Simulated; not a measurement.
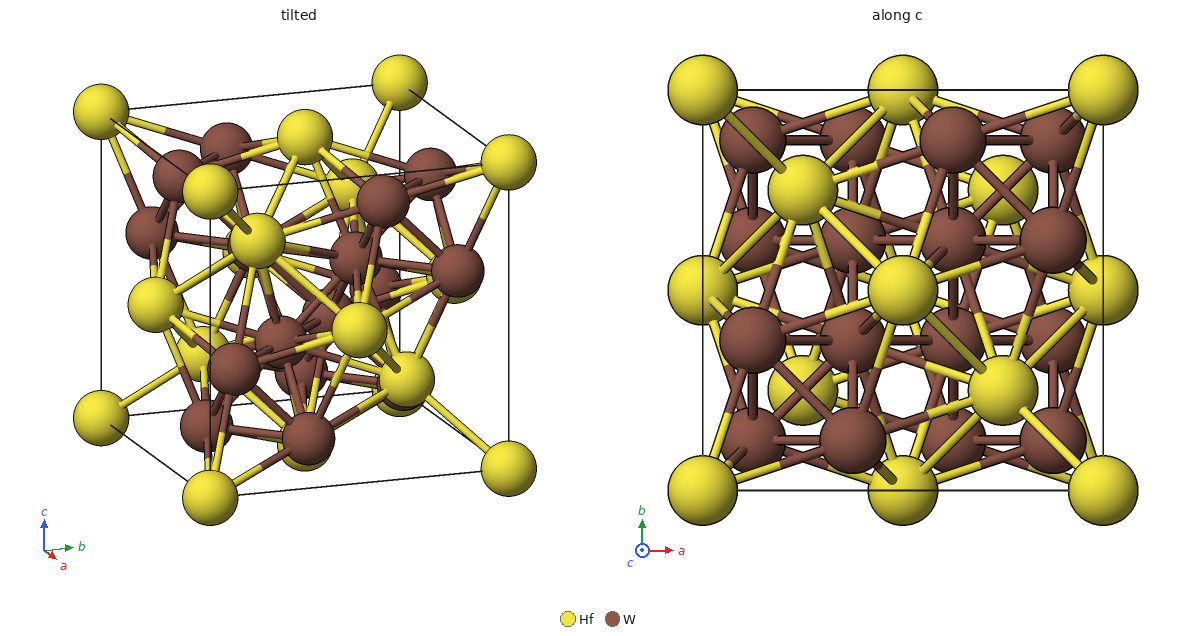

View slightly off an axis and along the c axis, drawn as a ball-and-stick model. One conventional unit cell is framed, with atoms on its boundary repeated. Cell: a = 7.62 Å, b = 7.62 Å, c = 7.62 Å, α = 90.00°, β = 90.00°, γ = 90.00°.

The model was built from a structure as deposited in the Crystallography Open Database. Earlier steps of the study may have refined or changed the cell and positions. It was run through an electronic-structure code as a DFT input.

**Give a description of the structure.**

The material is HfW2. Symmetry: Fd-3m (No. 227), face-centred cubic lattice. Among the common structure types it is cubic Laves phase (C15, MgCu₂ type). The cell holds 24 atoms (8 Hf, 16 W), Z = 8. About every Hf there are twelve W and four Hf (about 3.2 Å to W, 3.3 Å to Hf). Each W has six Hf and six W (about 3.2 Å to Hf, 2.7 Å to W). The bonds build a three-dimensional framework.

Electronic-structure method: DFT PBE, scalar-relativistic, plane waves, PAW. Parameters: plane waves up to 420 eV, k-points about 0.18 Å⁻¹ apart, Gaussian smearing of 0.1 eV, no spin polarisation.

**Does it come out as a metal, or with a gap?**

No gap: in this calculation bands cross the Fermi level.

**What are the atomic charges by Bader's partition?**

Hf +1.40 e; W -0.70 e.

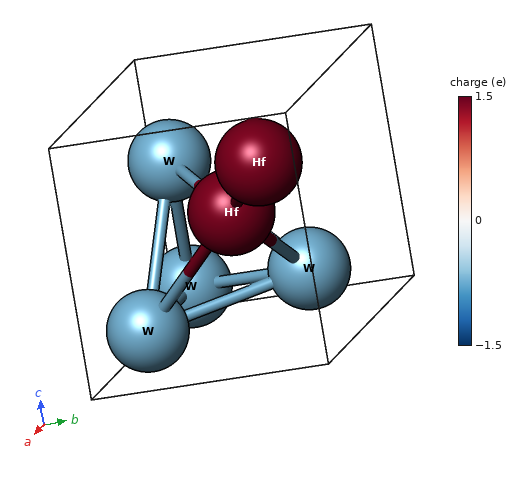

The atoms coloured by those charges. The run's cell of 6 atoms is drawn, so axes and origin can differ from the first picture.

**Are forces and stress small enough to call this relaxed?**

Yes. All forces vanish to within 0.01 eV/Å. The pressure is 0.0 GPa, close to zero.

The PBE single point behind this (6 atoms in its input) needed 2.5 min of wall time on one thread of Arm Neoverse N1. Command: `dft run input.yaml --threads 1 --pin off --max-ram 2560MiB --backend cpu --events-out ev --progress --plain --runs-dir out`. The host was shared, so the time is rough. The program was a development build.
